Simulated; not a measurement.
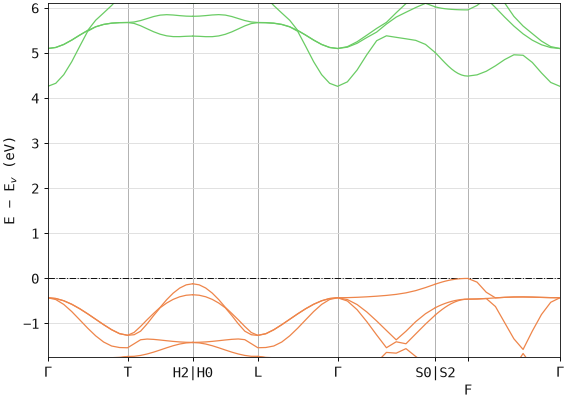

Band structure. Energies are counted from the top of the valence band.

Which system does the plot belong to?
A. AlAs, space group P6_3mc, 4 atoms in the cell; HSE06
B. SrBr2, space group R-3m (No. 166), 3 atoms in the cell, CdCl2 (3R octahedral) bulk type; PBE
C. HfS2, space group P-3m1 (No. 164), 3 atoms in the cell, 1T (CdI2) bulk type, uniaxial (z) strain +1.0%; HSE06
D. HfO2, space group Ccce, 6 atoms in the cell, shear (xy) strain −1.2%; r2SCAN

B. An insulator. The gap along this path is 4.26 eV and indirect, from the valence-band top at F to the conduction-band bottom at Γ; the smallest direct gap is 4.49 eV, at F. The top valence level at F is a single band, not degenerate (spin aside). The top valence band spans 1.3 eV and the lowest conduction band 1.4 eV. A rhombohedral lattice: the path Γ–T–H2|H0–L–Γ–S0|S2–F–Γ runs through the special points of its Brillouin zone.

DFT, PBE, plane waves, PAW, no spin polarisation, 6×6×6 k mesh, 420 eV cutoff.

Timing: 4 timed runs behind this (inputs of 3 to 6 atoms) needed 6 s to 3.1 min of wall time each, on 2 to 4 threads of Arm Neoverse N1 or Intel Xeon at 2.5 GHz (Skylake/Cascade Lake). The hosts were shared, so the times are rough. The program was a development build.
